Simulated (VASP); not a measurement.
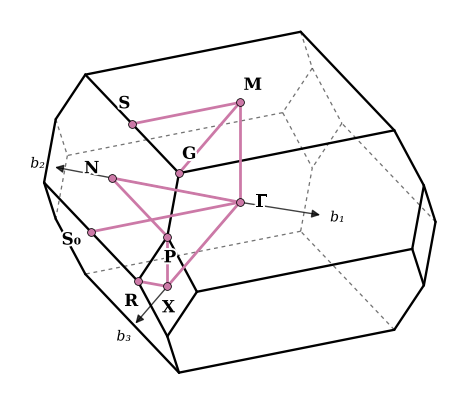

The first Brillouin zone and its special points. Crystal: TbAg₂, an entry of the Crystallography Open Database, as set up for an electronic-structure calculation. Geometry calculated from the standardised cell; symmetry tolerance 0.002 Å.

Space group No. 139, I4/mmm; a = 3.709 Å, b = 3.709 Å, c = 9.251 Å, α = 90.00°, β = 90.00°, γ = 90.00°.

Labels and path follow the convention of Hinuma et al. (2017), as computed by seekpath; the arrows show the directions of the reciprocal primitive vectors b₁, b₂, b₃, in which coordinates are given; lengths include the factor 2π.

Q: List the special points with their coordinates and distances from Γ.

A:
```json
{"point": "Γ", "k₁": "0", "k₂": "0", "k₃": "0", "length of k (1/Å)": "0.000"}
{"point": "M", "k₁": "1/2", "k₂": "1/2", "k₃": "−1/2", "length of k (1/Å)": "0.679"}
{"point": "X", "k₁": "0", "k₂": "0", "k₃": "1/2", "length of k (1/Å)": "1.198"}
{"point": "P", "k₁": "1/4", "k₂": "1/4", "k₃": "1/4", "length of k (1/Å)": "1.245"}
{"point": "N", "k₁": "0", "k₂": "1/2", "k₃": "0", "length of k (1/Å)": "0.913"}
{"point": "S₀", "k₁": "−0.290", "k₂": "0.290", "k₃": "0.290", "length of k (1/Å)": "0.983"}
{"point": "S", "k₁": "0.290", "k₂": "0.710", "k₃": "−0.290", "length of k (1/Å)": "0.983"}
{"point": "R", "k₁": "−0.080", "k₂": "0.080", "k₃": "1/2", "length of k (1/Å)": "1.213"}
{"point": "G", "k₁": "1/2", "k₂": "1/2", "k₃": "−0.080", "length of k (1/Å)": "1.213"}
```

Q: What is the zone's volume?

A: (2π)³ over the primitive cell's volume of 63.63 Å³: 3.9 Å⁻³.

The PBE single point behind this (3 atoms in its input) took 11 min on one MPI rank of Intel Xeon 6975P-C (Granite Rapids). The command was `mpirun -np 1 vasp_std > vasp.out`. The host was shared with other jobs.
